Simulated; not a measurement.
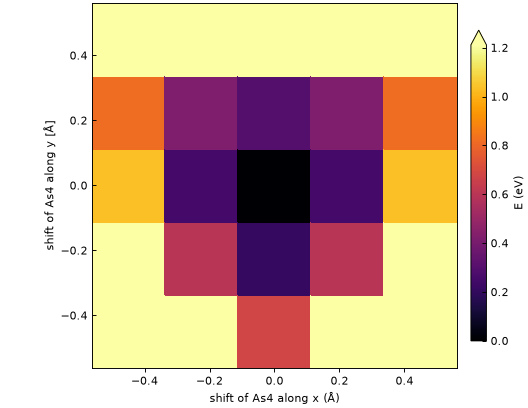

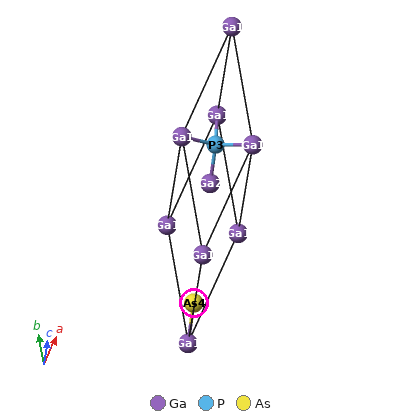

Energy landscape of Ga2AsP (R3m, No. 160; 4 atoms in the cell). Atom As4 is moved over a plane while all other atoms and the cell stay fixed (its periodic images move with it) (x along [0 1 0], y along [2 1 0], z along [0 0 −1] of the conventional cell). Coordinates scanned: (1) shift of As4 along x; (2) shift of As4 along y. Grid: 5 × 5 points; 15 points were computed and 10 follow by symmetry. Points are written as (first, second). All energies are given in eV per cell relative to the lowest grid point. The reference cell is the one listed in the database, not relaxed at this level. The k-mesh is coarse, so small energy differences aren't converged. These are results of DFT LDA, scalar-relativistic, plane waves, PAW, not measurements. Settings: cutoff 420 eV, k-mesh 6×6×6 (coarse), gaussian smearing 0.05 eV, no spin polarisation.

The picture shows one coloured cell a grid point, one colour for all values above the top of the scale. The second picture is the structure at the lowest point

Q: Describe this landscape.

A: The lowest grid point is at (0.000 Å, 0.000 Å). The highest grid point, (−0.450 Å, −0.450 Å), lies 2.97 eV above the lowest.
